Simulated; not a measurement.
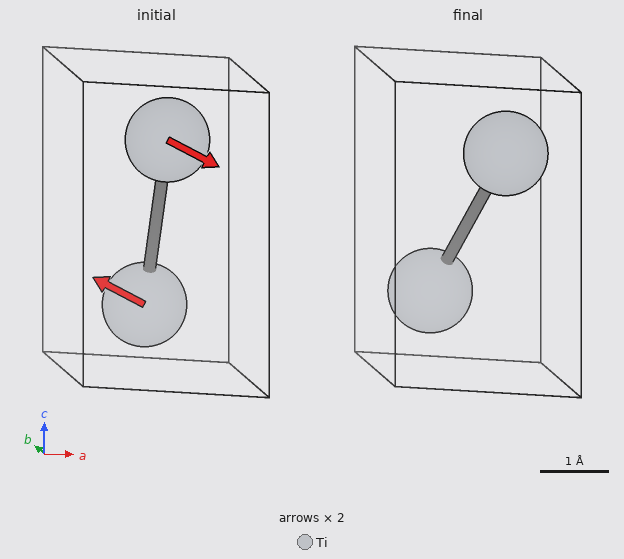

The structure of a crystal of Ti (set up in P-1) before (left) and after (right) a relaxation, at one scale. The red arrows give the displacements, 2 times their true length.

Style: ball-and-stick. Shown: the cell of the calculation, slightly off an axis.

Case: all atoms moved at random, sigma 0.4 Å for each component; relaxed back.

Method: DFT PBEsol, scalar-relativistic, plane waves, PAW. Set-up: plane-wave cutoff 420 eV; k-point mesh 12 × 12 × 8; occupations gaussian; smearing width 0.15 eV; no spin polarisation; cell and atoms relaxed; force threshold 0.01 eV/Å; at most 80 steps.

### Summarise the run.

The energy falls by 300 meV per atom in 7 accepted moves (8 points after the start). The largest force component goes from 2.2 to 0.0004 eV/Å. The pressure goes from 2.32 to −0.02 GPa. The SCF was repeated once at an unchanged geometry on a basis and grid sized afresh for the cell, which shifted the energy by less than 0.05 meV per atom at most. The largest moves relative to the cell, 0.44 Å, are those of Ti atoms. The volume changes by +0.1 %, with a = b unchanged at 2.900 Å, c 4.591 → 4.595 Å (+0.1 %). Some distances before and after: Ti–Ti 3.619 → 2.843 Å, Ti–Ti 2.227 → 2.843 Å, Ti–Ti 3.209 → 2.843 Å, Ti–Ti 2.593 → 2.843 Å. New near contacts form: Ti–Ti (3.62 → 2.84 Å). The space group (tolerance 0.01 Å) goes from P-1 (No. 2) to P6_3/mmc (No. 194). The run took 97 s on 1 thread of Intel(R) Xeon(R) 6975P-C (Granite Rapids), with other jobs on the host, peak memory 0.6 GiB.
